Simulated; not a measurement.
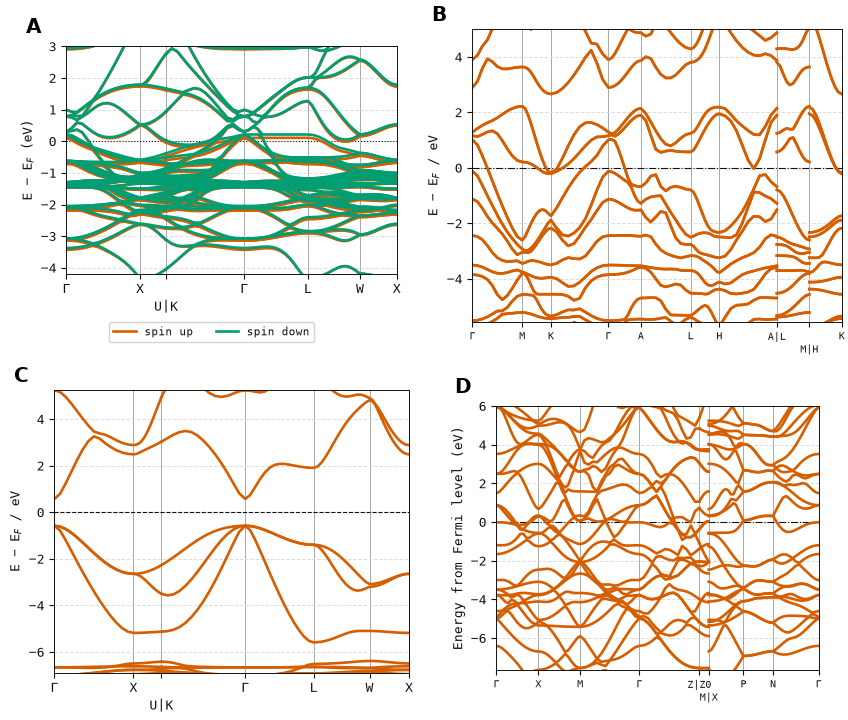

Four computed band structures (energies from the Fermi level, put mid-gap where there is a gap).

### Match each plot to its system.
1. YbNi2, space group Fd-3m, 6 atoms in the cell, MgCu2 type; PBE+U, the program
2. Te2Pt, space group P-3m1 (No. 164), 3 atoms in the cell, Te2Pt type; PBE+SOC, the program
3. BW2, space group I4/mcm, 6 atoms in the cell, BW2 type; r2SCAN, the program
4. ZnSe, space group F-43m, 2 atoms in the cell, ZnSe type; PBE, the program

A is 1 (YbNi2: metal, path Γ–X–U|K–Γ–L–W–X); B is 2 (Te2Pt: metal, path Γ–M–K–Γ–A–L–H–A|L–M|H–K); C is 4 (ZnSe: gap 1.2 eV, path Γ–X–U|K–Γ–L–W–X); D is 3 (BW2: metal, path Γ–X–M–Γ–Z|Z0–M|X–P–N–Γ).

Time and hardware: 4 timed runs behind this (inputs of 2 to 6 atoms) took 8.4 s to 2 min of wall time each, on 4 threads of Arm Neoverse V2. The hosts were shared with other jobs. The program was a development build.
